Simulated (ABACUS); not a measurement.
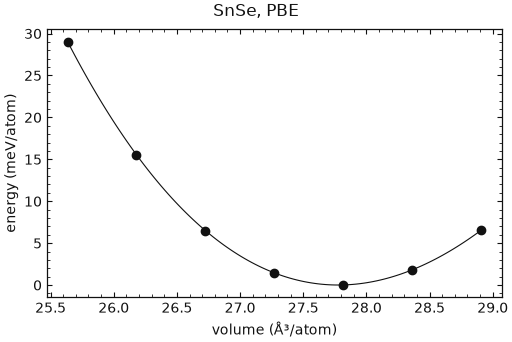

Plotted: energy against volume for SnSe, space group Fm-3m (No. 225).

Starting cell:
```
CELL_PARAMETERS angstrom
0.00000 3.01000 3.01000
3.01000 0.00000 3.01000
3.01000 3.01000 0.00000
ATOMIC_POSITIONS crystal
Sn 0.00000 0.00000 0.00000
Se 0.50000 0.50000 0.50000
```

How it was computed, with ABACUS 3.10.1: DFT in plane waves or numerical atomic orbitals with pseudopotentials, no spin polarisation; energies at scaled volumes of the given cell, shape and fractions fixed, counted from the fit's minimum, third-order Birch-Murnaghan fit. Level: PBE.

| setting | value |
| --- | --- |
| k mesh | 8×8×8 |
| occupations | Fermi–Dirac |
| smearing width | 0.05 eV |
| potentials | PseudoDojo NC SR 0.4.1 PBE standard |
| wave cutoff | 1184 eV |
| density cutoff | 4735 eV |
| program settings | basis pw |

This calculation gives: equilibrium volume 27.78 Å³/atom and bulk modulus 48.8 GPa.

Now Sn is replaced by Ge on all its sites, which gives GeSe in the same structure. Predict the effect.

The equilibrium volume falls from 27.78 to 22.69 Å³/atom (−18 %) and the bulk modulus rises from 48.8 to 57.4 GPa (+18 %).

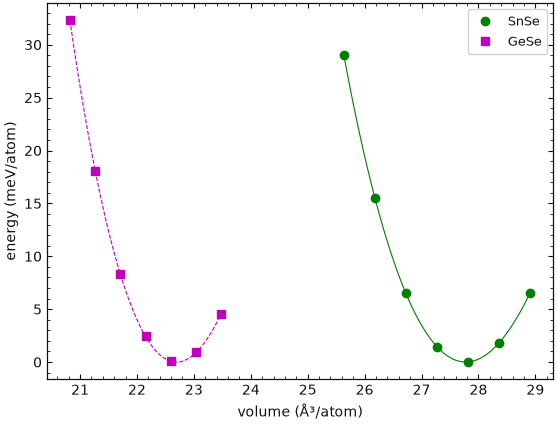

The two results together.

V0 and the bulk modulus come from third-order Birch–Murnaghan fits.

Timing: 16 timed runs behind this (PBE equation of state; inputs of 2 atoms) took 6.5 s to 3.1 min of wall time each (median 23 s), on 4 MPI ranks of Intel Xeon 6975P-C (Granite Rapids) or Intel Xeon Platinum 8259CL (Skylake/Cascade Lake). Launch command: `OMP_NUM_THREADS=1 mpirun -np 4 abacus > log`. The hosts were shared with other jobs, which can slow a run.
